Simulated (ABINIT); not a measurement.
**CSO: dielectric calculation (part 3 of 3)**

CSO (Cm, 3 atoms in the cell); Kohn-Sham DFT of a periodic cell, LDA, PseudoDojo NC SR LDA v0.4.1 standard, no spin polarisation (ABINIT 10.8.3); cutoff 952.4 eV, 4×4×4 k-mesh, fixed occupations. The structure derives from a Materials Project entry.

## File anaddb.abo, continued
```
 Dielectric Tensor and Effective Charges

 anaddb : Zero the imaginary part of the Dynamical Matrix at Gamma,
   and impose the ASR on the effective charges

 The violation of the charge neutrality conditions
 by the effective charges is as follows :
    atom        electric field
 displacement     direction
       1               1       -0.000308        0.000000
       1               2        0.000000        0.000000
       1               3        0.000027        0.000000
       2               1       -0.000000        0.000000
       2               2       -0.000423        0.000000
       2               3       -0.000000        0.000000
       3               1        0.000094        0.000000
       3               2        0.000000        0.000000
       3               3       -0.000047        0.000000

 Effective charge tensors after
 imposition of the charge neutrality (if requested by user),
 and eventual restriction to some part :
   atom    displacement
         1         1   -4.850836E-01    6.545395E-17   -5.042544E-01
         1         2    6.600137E-17    5.130432E-02    1.519967E-17
         1         3   -5.313315E-01    3.694952E-17   -3.826665E-01
         2         1   -1.406523E+00    5.221544E-17   -1.068983E+00
         2         2   -1.210498E-16   -1.647072E-01   -7.847054E-18
         2         3   -1.067823E+00   -8.389278E-18   -1.143274E+00
         3         1    1.891607E+00   -1.176694E-16    1.573237E+00
         3         2    5.504842E-17    1.134029E-01   -7.352619E-18
         3         3    1.599155E+00   -2.856024E-17    1.525940E+00
 Now, the imaginary part of the dynamical matrix is zeroed

================================================================================

 anaddb : the run completed successfully.
```

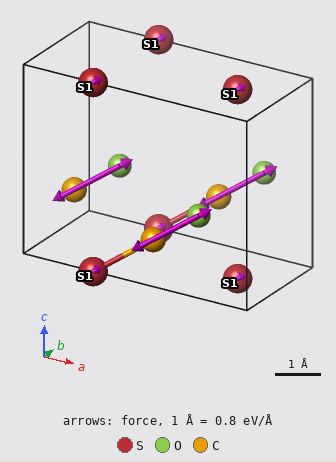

*Forces on the atoms as pink arrows (ball-and-stick view of the cell 2 times as large as that of the calculation, set on its symmetry axes, seen slightly off an axis; bonded neighbours outside the cell are drawn too; atoms are numbered from 1 in the order of the input).*

The largest act on O2 (1.39 eV/Å); C3 (1.21 eV/Å). The geometry is not a stationary point of this energy.

This output came from the following input.

## Input file
```
# Datasets
ndtset 3

# Pseudopotentials
pp_dirpath "./"
pseudos "S.upf, O.upf, C.upf"

# Structure
acell 3*1.0
rprim
     4.9146409679    -6.8556637082     0.0000000000
     4.9146409679     6.8556637082     0.0000000000
    -1.7593161248     0.0000000000     7.8265331815
ntypat 3
znucl 16 8 6
natom 3
typat 1 2 3
chkprim 0
chksymtnons 0
tolsym 1.0e-6
xred
   0.3116820000   0.3116820000   0.9985050000
   0.7837420000   0.7837420000   0.4364290000
   0.5803870000   0.5803870000   0.2483450000

# Plane-wave basis
ecut 35.0

# k points
ngkpt 4 4 4
nshiftk 1
shiftk 0.0 0.0 0.0

# Exchange and correlation
ixc 7

# Bands and occupations
nband 8
occopt 1

# SCF cycle
nstep 80
diemac 6.0

# Output
prteig 0
prtebands 0
prtwf 0
prtden 0
prtpot 0

# Dataset 1: ground state
kptopt1 1
tolvrs1 1.0e-15
prtwf1 1

# Dataset 2: derivatives of the wave functions by k
iscf2 -3
rfelfd2 2
rfdir2 1 1 1
getwfk2 1
kptopt2 2
nqpt2 1
qpt2 0.0 0.0 0.0
tolwfr2 1.0e-18
prtwf2 1

# Dataset 3: response at q = 0 to electric field
rfelfd3 3
rfdir3 1 1 1
getwfk3 1
getddk3 2
kptopt3 2
nqpt3 1
qpt3 0.0 0.0 0.0
tolvrs3 1.0e-10
```

## File mrgddb.in
```
merged_DDB
CSO
2
runo_DS1_DDB
runo_DS3_DDB
```

## File anaddb.abi
```
ddb_filepath "merged_DDB"
output_file "anaddb.abo"
outdata_prefix "ana"
asr 1
chneut 1
dipdip 1
dieflag 2
enunit 0
```

Launched with:
```bash
abinit run.abi > log 2>&1
mrgddb < mrgddb.in > mrgddb.log 2>&1
anaddb anaddb.abi > anaddb.log 2>&1
```

## Key numbers

- outcome: converged
- space group (tolerance 0.01 Å): Cm (8)
- electrons treated: 16
- free energy: −912.9236 eV
- Fermi energy: −3.102 eV
- pressure: −2.70 GPa
- largest force (length of the vector): 1.392 eV/Å
- ε∞ (xx, yy, zz): 2.41, 1.85, 2.31
- Born charges (mean of the diagonal): C3 (1.18 e); O2 (−0.90 e); S1 (−0.27 e)
- hardware: 1 thread of Arm Neoverse V2, 24 GiB of memory available, shared host
- wall time: 5.5 min
- peak memory: 0.16 GiB

Points of doubt noted for this run: cutoff too low for stress.
